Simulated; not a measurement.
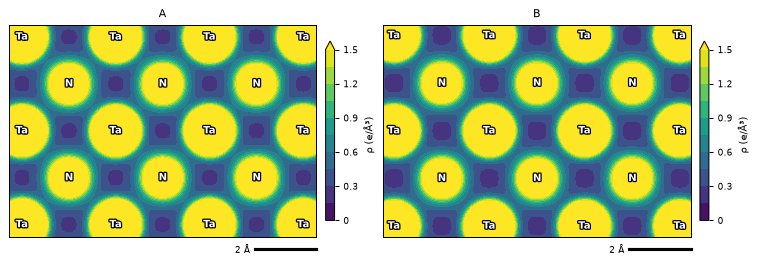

TaN. The valence charge density (pseudo) of two cells that differ in size, on the (101) plane of each (indices in the axes of the calculation cell), at one length scale and on one colour scale; one has 9.9 and the other 10.3 Å³ an atom.

Space group Fm-3m; a structure from a database of computed crystals, not necessarily the ambient phase.

Computed with Kohn-Sham DFT of a periodic cell, r2SCAN, built-in PAW.

Core electrons are frozen (PAW), and the valence fields are smoothed inside the atomic spheres.

Question: Which panel shows the smaller cell, and what does the compression change?

Answer: Panel A is the smaller cell, by 4 % in volume. From the larger cell to the smaller, Ta–Ta goes from 3.08 to 3.03 Å, and the density at its midpoint from 0.24 to 0.25 e/Å³; Ta–N goes from 2.18 to 2.15 Å, and the density at its midpoint from 0.56 to 0.6 e/Å³; the pressure goes from 10 to 30 GPa.

Of two timed runs behind this (r2SCAN cell relaxation; inputs of 2 atoms), the shorter needed 6 s of wall time and the longer 7.2 s, on 2 threads of Arm Neoverse V2. The hosts were shared with other jobs. The program was a development build.
